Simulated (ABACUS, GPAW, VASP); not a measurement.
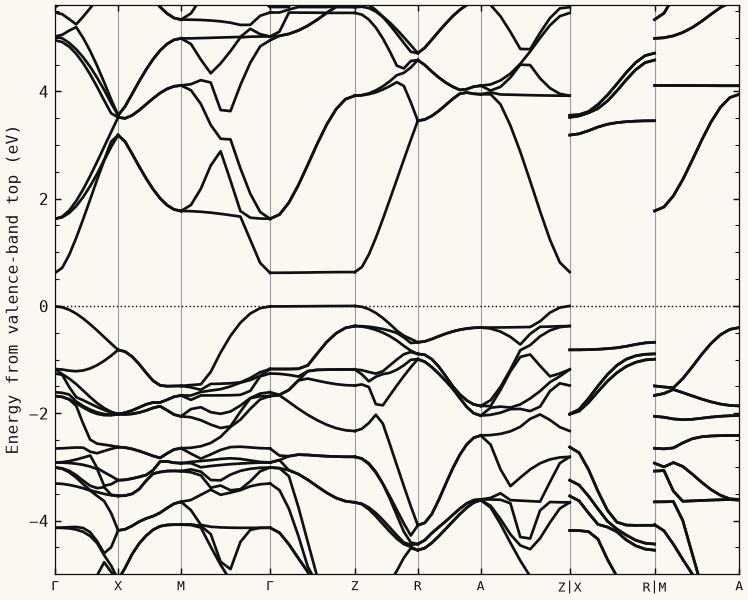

Band structure. Energies are counted from the top of the valence band.

> Which of these calculations gave it?
A. Bi, space group R-3m, 2 atoms in the primitive cell (a = 4.535 Å, c = 11.814 Å (hexagonal axes)); RPBE+SOC
B. WO$_{3}$, space group P4/nmm (No. 129), 8 atoms in the cell (a = 5.303 Å, c = 3.935 Å (tetragonal axes)); PBE
C. fcc Au, space group Fm-3m, 1 atom in the primitive cell (cubic a = 4.070 Å); revPBE

B. The bands leave a gap. The gap along this path is 0.62 eV, from the valence-band top at Z to the conduction-band bottom at Γ; the smallest direct gap, at Γ, is only slightly larger at 0.63 eV. At Z the lowest conduction band lies only 0.01 eV higher. At Γ the top valence band lies only 0.01 eV lower. The top valence level at Z is a single band, not degenerate (spin aside). The top valence band spans 1.5 eV and the lowest conduction band 3.4 eV. A primitive tetragonal lattice: the path Γ–X–M–Γ–Z–R–A–Z|X–R|M–A runs through the special points of its Brillouin zone.

Level of theory: PBE, VASP PAW PBE potentials, release 64 (W_sv, O), no spin polarisation, no spin-orbit coupling, 4×4×5 k mesh, 520 eV cutoff; code VASP.

The cell was measured hot, at 1200 K. Spin-orbit coupling is left out, which matters for W. LDA, GGA and most meta-GGA functionals understate gaps. The cell is at 10 GPa in this functional. The usual form of WO3 is monoclinic.

Wall time: RPBE band structure in GPAW (2 atoms), 91 s on one thread of Arm Neoverse V1. Time covers all that its run computed. The hosts were shared with other jobs, which can slow a run.
